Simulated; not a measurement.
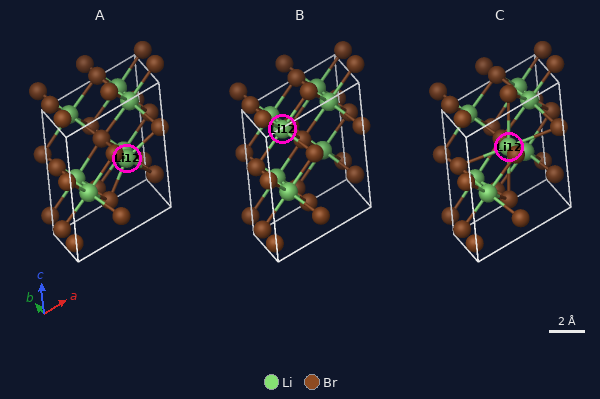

3 geometries from a converged minimum-energy path of a defect cell of composition Li$_{7}$Br$_{8}$ with a Li vacancy (15 atoms in the cell), shuffled. Style: ball-and-stick. Shown: the reduced simulation cell (origin moved), from a free direction. The moving atom is ringed, with any periodic copies. Lengths and directions refer to the drawn axes. Bonds to atoms that aren't drawn are left out.

Theory: DFT, PAW plane waves, PBE. Settings: plane-wave cutoff 420 eV; k-point mesh 2 × 2 × 2; Fermi-Dirac smearing 0.05 eV; 5 movable images; climbing image; force threshold 0.05 eV/Å; iteration limit 40.

> Which frame is the top of the path?

C. In order along the path, whose images run from 0 to 6: B (image 0, 0.00 eV), C (image 3, +0.58 eV), A (image 5, +0.11 eV). It is a vacancy jump: a nearby atom moves into the empty site and leaves its own site empty. A Li atom travels furthest, 3.84 Å from end to end, along [1 0 −1], on a straight line. At the highest image its nearest neighbour (Br) is 2.26 Å away, against 2.71 Å at the start, and the surrounding atoms stand up to 0.32 Å off the mean of their end positions.

Limits of the set-up: the cell has an odd number of electrons but was run without spin polarisation; the k-point mesh may be coarse for a cell with partly filled bands; the periodic images lie only 7.7 Å apart, so the values are limited by the cell's size.

Cost: 110 s on 4 threads of Arm Neoverse V1, with other jobs on the host, peak memory 1.4 GiB.
